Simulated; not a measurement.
A series of calculations on FeNi

### One mode

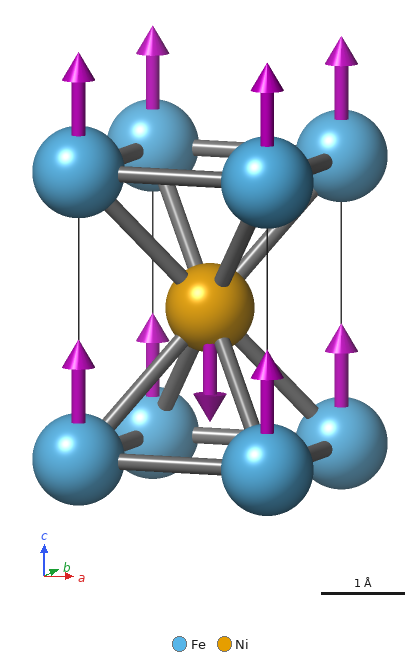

One vibrational mode of solid FeNi at the zone centre. The purple arrows are the displacements of the atoms (eigenvector over the root of the mass), of arbitrary overall length and sign. The picture is a ball-and-stick view of the cell of the calculation, seen slightly off an axis.

Computed with an electronic-structure code, DFT PBEsol, scalar-relativistic, plane waves, PAW. (plane-wave cutoff 420 eV; k-point mesh 16 × 16 × 12; occupations gaussian; smearing width 0.2 eV; collinear spin)

The frequencies depend somewhat on the k-mesh and the smearing.

Describe the mode and give its frequency.

Answer. This is the A₂u mode at 9.0 THz, the highest optical level, infrared-active by symmetry. The Fe sublattice moves against the Ni sublattice, along c; the kinetic energy is shared as Fe 51 %, Ni 49 %. In this calculation the crystal has no gap, so free carriers would screen its infrared response.

### Softest mode

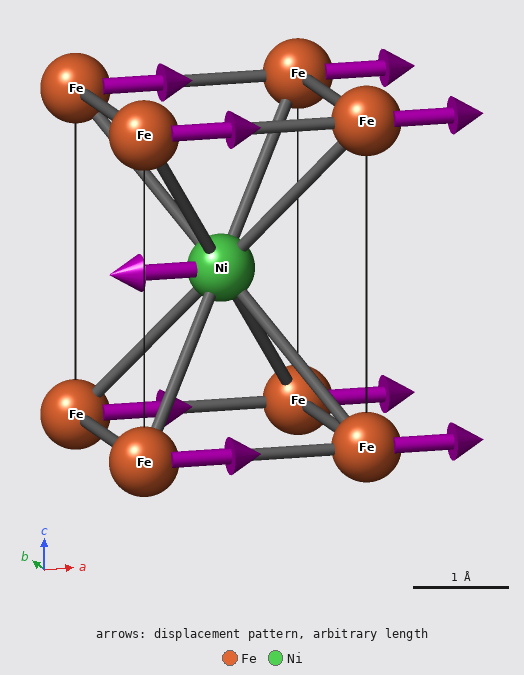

The lowest optical mode of crystalline FeNi at 0.98 times its rest volume, space group P4/mmm (No. 123), at the zone centre. The purple arrows give the relative displacements of the atoms. The picture is a ball-and-stick view of the cell of the calculation, seen slightly off an axis.

Computed with an electronic-structure code, DFT PBEsol, scalar-relativistic, plane waves, PAW. Settings: plane-wave cutoff 420 eV; k-point mesh 16 × 16 × 12; occupations gaussian; smearing width 0.2 eV; collinear spin.

The frequencies depend somewhat on the k-mesh and the smearing.

> Is this crystal at a minimum with respect to the drawn distortion?

Yes: this softest mode has a real frequency, and so have all others here. That speaks for this wave vector alone: the rest of the zone isn't judged here. This is the E_u mode (doubly degenerate; one member of the set is drawn) at 221 cm⁻¹, the lowest optical level, infrared-active by symmetry. The Fe sublattice moves against the Ni sublattice, along a; the kinetic energy is shared as Fe 51 %, Ni 49 %. In this calculation the crystal has no gap, so free carriers would screen its infrared response.

### Softest mode

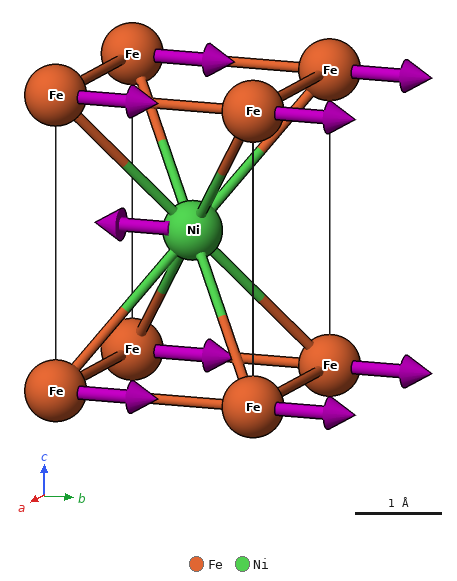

The lowest optical mode of crystalline FeNi at 1.02 times its rest volume, space group P4/mmm (No. 123), at the zone centre. The purple arrows are the displacements of the atoms (eigenvector over the root of the mass), of arbitrary overall length and sign. The picture is a ball-and-stick view of the cell of the calculation, seen slightly off an axis.

Computed with DFT PBEsol, scalar-relativistic, plane waves, PAW. (plane-wave cutoff 420 eV; k-point mesh 16 × 16 × 12; occupations gaussian; smearing width 0.2 eV; collinear spin)

The frequencies depend somewhat on the k-mesh and the smearing.

**Is the structure stable against all modes at this point?**

Yes: this softest mode has a real frequency, and so have all others here. That speaks for this wave vector alone: the rest of the zone isn't judged here. This is the E_u mode (doubly degenerate; one member of the set is drawn) at 207 cm⁻¹, the lowest optical level, infrared-active by symmetry. The Fe sublattice moves against the Ni sublattice, along b; the kinetic energy is shared as Fe 51 %, Ni 49 %. In this calculation the crystal has no gap, so free carriers would screen its infrared response.

Timing: 3 timed runs behind this (PBEsol phonon) took 3.6 to 4.6 min of wall time each, on one thread of Arm Neoverse V2. Launch command: `dft run input.yaml --threads 1 --pin off --max-ram 3072MiB --backend cpu --events-out ev --progress --plain --runs-dir out`. The hosts were shared, so the times are rough. The program was a development build.
